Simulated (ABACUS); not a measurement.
# Gd (Im-3m) in ABACUS: further runs

One crystal, Gd, is run at these levels: PBE; tasks: single point.

Everything below comes from runs of ABACUS 3.10.1. Logs are shortened: lines on timing, memory, paths and dates and some standing lists are left out, and cuts for length are marked.

### 1 The crystal as given

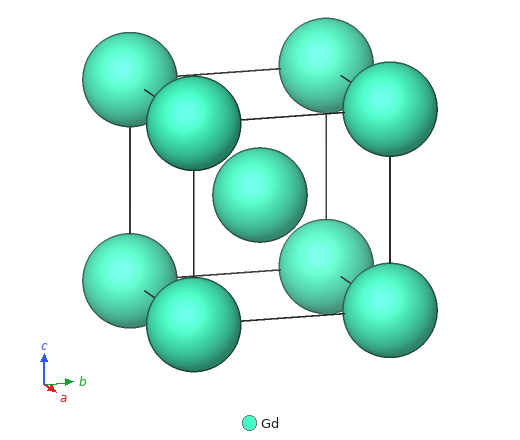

The structure, seen slightly off an axis (gadolinium teal).

This isn't the form of Gd at room conditions, which is hcp.

### 2 Single point, PBE, collinear spin, ferromagnetic start

INPUT reads:

```
INPUT_PARAMETERS
suffix              Gd
calculation         scf
basis_type          lcao
pseudo_dir          ./
orbital_dir         ./
symmetry            1
dft_functional      pbe
ecutwfc             100
pseudo_rcut         10
nspin               2
nbands              10
ks_solver           genelpa
smearing_method     fd
smearing_sigma      0.00367493
scf_thr             1e-07
scf_nmax            100
mixing_type         broyden
mixing_beta         0.4
cal_force           1
cal_stress          1
out_mul             1
```

STRU reads:

```
ATOMIC_SPECIES
Gd 157.2500 Gd.upf

NUMERICAL_ORBITAL
Gd_confined-atom_8au_3s2p2d1f.orb

LATTICE_CONSTANT
1.8897261246

LATTICE_VECTORS
-2.0250000000 2.0250000000 2.0250000000
2.0250000000 -2.0250000000 2.0250000000
2.0250000000 2.0250000000 -2.0250000000

ATOMIC_POSITIONS
Direct

Gd
0.0
1
0.0000000000 0.0000000000 0.0000000000 1 1 1 mag 0
```

KPT reads:

```
K_POINTS
0
Gamma
9 9 9 0 0 0
```

Potentials or basis: PseudoDojo NC SR 0.4.1 PBE standard, lanthanides 3+ (f in core), DZP LCAO (the cutoffs set its grid).

Started as:

```sh
$ OMP_NUM_THREADS=1 mpirun -np 4 abacus > log
```

running log:

```text
ABACUS v3.10.1

               Atomic-orbital Based Ab-initio Computation at UStc

 ------------------------------------------------------------------------------------

 READING GENERAL INFORMATION
                           global_out_dir = OUT.Gd/
                           global_in_card = INPUT
                               pseudo_dir = ./
                              orbital_dir = ./
                                    DSIZE = 4
                                    GSIZE = 1

 READING UNITCELL INFORMATION
                                    ntype = 1
                  lattice constant (Bohr) = 1.88973
              lattice constant (Angstrom) = 1

 READING ATOM TYPE 1
                               atom label = Gd
                      L=0, number of zeta = 3
                      L=1, number of zeta = 2
                      L=2, number of zeta = 2
                      L=3, number of zeta = 1
             number of atom for this type = 1
               magnetization of element 1 = 0
          Autoset magnetism for this atom = 1

                        TOTAL ATOM NUMBER = 1
DIRECT COORDINATES
    atom                   x                   y                   z     mag                  vx                  vy                  vz
taud_Gd1            0.0000000000        0.0000000000        0.0000000000  1.0000        0.0000000000        0.0000000000        0.0000000000

                          Volume (Bohr^3) = 224.146
                             Volume (A^3) = 33.215

 Lattice vectors: (Cartesian coordinate: in unit of a_0)
               -2.025              +2.025              +2.025
               +2.025              -2.025              +2.025
               +2.025              +2.025              -2.025
 Reciprocal vectors: (Cartesian coordinate: in unit of 2 pi/a_0)
                   +0           +0.246914           +0.246914
            +0.246914                  +0           +0.246914
            +0.246914           +0.246914                  +0
 The esolver type has been set to : ksdft_lcao

                PAO radial cut off (Bohr) = 10

 Read in pseudopotential file is Gd.upf
                     pseudopotential type = NC
          exchange-correlation functional = PBE
                 nonlocal core correction = 1
                        valence electrons = 11
                                     lmax = 3
                           number of zeta = 4
                     number of projectors = 7
                           L of projector = 0
                           L of projector = 0
                           L of projector = 1
                           L of projector = 1
                           L of projector = 2
                           L of projector = 2
                           L of projector = 3
     initial pseudo atomic orbital number = 10
 The readin total magnetization is 1

 SETUP THE ELECTRONS NUMBER
            electron number of element Gd = 11
      total electron number of element Gd = 11
            AUTOSET number of electrons:  = 11
                           occupied bands = 6
                                   NLOCAL = 26
                                   NBANDS = 10
                                   NBANDS = 10
                                   NLOCAL = 26

%%%%%%%%%%%%%%%%%%%%%%%%%%%%%%%%%%%%%%%%%%%%%%%%%%%%%%%%%%%%%%%%%%%%%%%%%%%%%%%%%%%%%%%%%%%%%%%%%%%%%%%%%%
 Warning: the number of valence electrons in pseudopotential > 10 for Gd: [Xe] 4f7 5d1 6s2
 Pseudopotentials with additional electrons can yield (more) accurate outcomes, but may be less efficient.
 If you're confident that your chosen pseudopotential is appropriate, you can safely ignore this warning.
%%%%%%%%%%%%%%%%%%%%%%%%%%%%%%%%%%%%%%%%%%%%%%%%%%%%%%%%%%%%%%%%%%%%%%%%%%%%%%%%%%%%%%%%%%%%%%%%%%%%%%%%%%

 SETUP THE PLANE WAVE BASIS
 energy cutoff for charge/potential (unit:Ry) = 400
            fft grid for charge/potential = [ 45, 45, 45 ]
                        fft grid division = [ 3, 3, 3 ]
        big fft grid for charge/potential = [ 15, 15, 15 ]
                                     nbxx = 900
                                     nrxx = 24300

 SETUP PLANE WAVES FOR CHARGE/POTENTIAL
                    number of plane waves = 30117
                         number of sticks = 1315

 PARALLEL PW FOR CHARGE/POTENTIAL
     PROC   COLUMNS(POT)             PW
        1            329           7530
[... 54 lines left out ...]
                     BRAVAIS LATTICE NAME = 03. Cubic F (face-centered)
                                    ibrav = 3
                       right hand lattice = 1
(for k-lattice: )
                             BRAVAIS TYPE = 3
                     BRAVAIS LATTICE NAME = 03. Cubic F (face-centered)
                                    ibrav = 3
                       right hand lattice = 1
                        ROTATION MATRICES = 48
                               nkstot_ibz = 35
K-POINTS REDUCTION ACCORDING TO SYMMETRY
     IBZ    DIRECT_X    DIRECT_Y    DIRECT_Z  WEIGHT  ibz2bz
       1  0.00000000  0.00000000  0.00000000  0.0014       0
       2 -0.11111111  0.11111111  0.00000000  0.0165       1
       3 -0.22222222  0.22222222  0.00000000  0.0165       2
       4 -0.33333333  0.33333333  0.00000000  0.0165       3
       5 -0.44444444  0.44444444  0.00000000  0.0165       4
       6 -0.22222222  0.11111111  0.11111111  0.0329      10
[... 22 lines left out ...]
      29 -0.44444444  0.44444444  0.22222222  0.0329     203
      30 -0.44444444  0.33333333  0.33333333  0.0329     204
[... 5 further k points ...]

                               nkstot now = 35
[... K-POINTS DIRECT COORDINATES: 35 rows ...]

           k-point number in this process = 35
       minimum distributed K point number = 35
[... stars of the k points ...]
                             nks(nspin=2) = 70
                          nkstot(nspin=2) = 70

[... K-POINTS CARTESIAN COORDINATES: 70 rows ...]

[... K-POINTS DIRECT COORDINATES: 70 rows ...]

 SETUP PLANE WAVES FOR WAVE FUNCTIONS
     energy cutoff for wavefunc (unit:Ry) = 100
              fft grid for wave functions = [ 45, 45, 45 ]
                    number of plane waves = 5425
                         number of sticks = 411

 PARALLEL PW FOR WAVE FUNCTIONS
     PROC   COLUMNS(POT)             PW
        1            102           1354
        2            103           1357
        3            103           1357
        4            103           1357
 --------------- sum -------------------
        4            411           5425

 SET NONLOCAL PSEUDOPOTENTIAL PROJECTORS
 max number of nonlocal projetors among all species is 7

 -------------------------------------------
 SELF-CONSISTENT
 -------------------------------------------

 SETUP SEARCHING RADIUS FOR PROGRAM TO SEARCH ADJACENT ATOMS
                  longest orb rcut (Bohr) = 8
   longest nonlocal projector rcut (Bohr) = 2.54
                     search radius (Bohr) = 21.1
              searching radius is (Bohr)) = 21.1
         searching radius unit is (Bohr)) = 1.89
                         PeriodicBoundary = 1
                        Radius(unit:lat0) = 11.2
                                   glayer = [ 5, 5, 5 ]
                             glayer_minus = [ 4, 4, 4 ]

Find the coordinate range of the input atom(unit:lat0).
                                  min_tau = [ -24.3, -24.3, -24.3 ]
                                  max_tau = [ 24.3, 24.3, 24.3 ]
                                BoxNumber = [ 9, 9, 9 ]

 SETUP EXTENDED REAL SPACE GRID FOR GRID INTEGRATION
                          real space grid = [ 45, 45, 45 ]
                 big cell numbers in grid = [ 15, 15, 15 ]
             meshcell numbers in big cell = [ 3, 3, 3 ]
                        extended fft grid = [ 23, 23, 23 ]
                dimension of extened grid = [ 62, 62, 62 ]
                            UnitCellTotal = 125
              Atom number in sub-FFT-grid = 1
    Local orbitals number in sub-FFT-grid = 26
                                ParaV.nnr = 10985
                                 init_chg = atomic

 LCAO ALGORITHM --------------- ION=   1  ELEC=   1--------------------------------
          total magnetism (Bohr mag/cell) = 0.522764
       absolute magnetism (Bohr mag/cell) = 0.522764
                        nelec for spin up = 5.76138
                      nelec for spin down = 5.23862
[... 196 lines left out ...]
 Density error is 8.65502047251e-08
----------------------------------------------------------
     Energy           Rydberg                 eV
----------------------------------------------------------
 E_KohnSham     -83.1946146887       -1131.9208026802
 E_KS(sigma->0) -83.1939186682       -1131.9113328357
 E_Harris       -83.1946149635       -1131.9208064191
 E_band         -8.1664694158        -111.1105165975
 E_one_elec     -16.1134633714       -219.2349163647
 E_Hartree      11.0659015303        150.5593143189
 E_xc           -20.6094316199       -280.4057025724
 E_Ewald        -57.5362291867       -782.8205583730
 E_entropy(-TS) -0.0013920410        -0.0189396890
 E_descf        0.0000000000         0.0000000000
 E_exx          0.0000000000         0.0000000000
 E_Fermi        0.7604351308         10.3462507376
----------------------------------------------------------

 charge density convergence is achieved
 final etot is -1131.9208027 eV
 EFERMI = 10.346250738 eV

 STATE ENERGY(eV) AND OCCUPATIONS    NSPIN == 2
SPIN UP :
 1/35 kpoint (Cartesian) = 0.0000 0.0000 0.0000 (933 pws)
       1       -34.1230     0.00137174
       2       -11.4128     0.00137174
       3       -11.4128     0.00137174
       4       -11.4128     0.00137174
       5        5.33679     0.00137174
       6        11.7965    3.47177e-16
       7        11.7965    3.47177e-16
       8        11.7965    3.47177e-16
       9        14.0290    1.41004e-35
      10        14.0290    1.41004e-35
[... 49 lines left out ...]
 6/35 kpoint (Cartesian) = 0.054870 -0.027435 -0.027435 (941 pws)
       1       -34.1000      0.0329218
       2       -11.6609      0.0329218
       3       -11.4743      0.0329218
       4       -11.4351      0.0329218
       5        6.34621      0.0329218
       6        11.2184    8.75085e-10
       7        11.2479    4.85109e-10
       8        12.9135    1.65598e-24
       9        13.3379    3.40931e-28
      10        14.2314    5.91109e-36

[... levels at 64 further k points ...]

-------------------------------------------------
 Total Magnetism (uB)
-------------------------------------------------
                        Gd1         0.3865767696
-------------------------------------------------

 correction force for each atom along direction 1 is -3.41961e-14
 correction force for each atom along direction 2 is 8.28850e-15
 correction force for each atom along direction 3 is 8.25902e-15
------------------------------------------------------------------------------------------
 TOTAL-FORCE (eV/Angstrom)
------------------------------------------------------------------------------------------
                       Gd1         0.0000000000         0.0000000000         0.0000000000
------------------------------------------------------------------------------------------

----------------------------------------------------------------
 TOTAL-STRESS (KBAR)
----------------------------------------------------------------
        -1.5354787060         0.0000000000        -0.0000000000
         0.0000000000        -1.5354787060        -0.0000000000
        -0.0000000000        -0.0000000000        -1.5354787060
----------------------------------------------------------------
 TOTAL-PRESSURE: -1.535479 KBAR

 --------------------------------------------
 !FINAL_ETOT_IS -1131.9208026801766209 eV
 --------------------------------------------
```

It took 11 s on 4 MPI ranks of AMD EPYC 7B13 (Zen 3), shared host; peak memory 0.44 GiB.

What came out:

```yaml
Free_energy: -1131.9208 eV
Band_gap_on_the_k_mesh: none (metal or under the smearing width)
Net_moment: 0.39 μB per cell
Absolute_moment: 0.39 μB per cell
Site_moments: Gd +0.39 μB
```

Levels at points of the mesh, in eV from the Fermi level:
Spin up:
| k point | band 3 | band 4 | band 5 | band 6 | band 7 | band 8 | band 9 | band 10 |
| --- | --- | --- | --- | --- | --- | --- | --- | --- |
| (0.00, 0.00, 0.00) | -21.76 | -21.76 | -5.01 | 1.45 | 1.45 | 1.45 | 3.68 | 3.68 |
Spin down:
| k point | band 3 | band 4 | band 5 | band 6 | band 7 | band 8 |
| --- | --- | --- | --- | --- | --- | --- |
| (0.00, 0.00, 0.00) | -21.64 | -21.64 | -4.71 | 1.74 | 1.74 | 1.74 |

Caveat: the atomic orbitals were generated for these runs and aren't a published set; all typed moments are zero, and the program then starts from 1 μB on every atom; spin-orbit coupling is left out, which moves the levels of the heavy elements; the 4f electrons are frozen in the core as for a trivalent ion, so they carry no moment and show no levels; the basis of atomic orbitals isn't converged, which shifts pressures, moduli and gaps. The state reached can hang on the start; a lower one may exist.

(Part 1 of 2 ends here.)
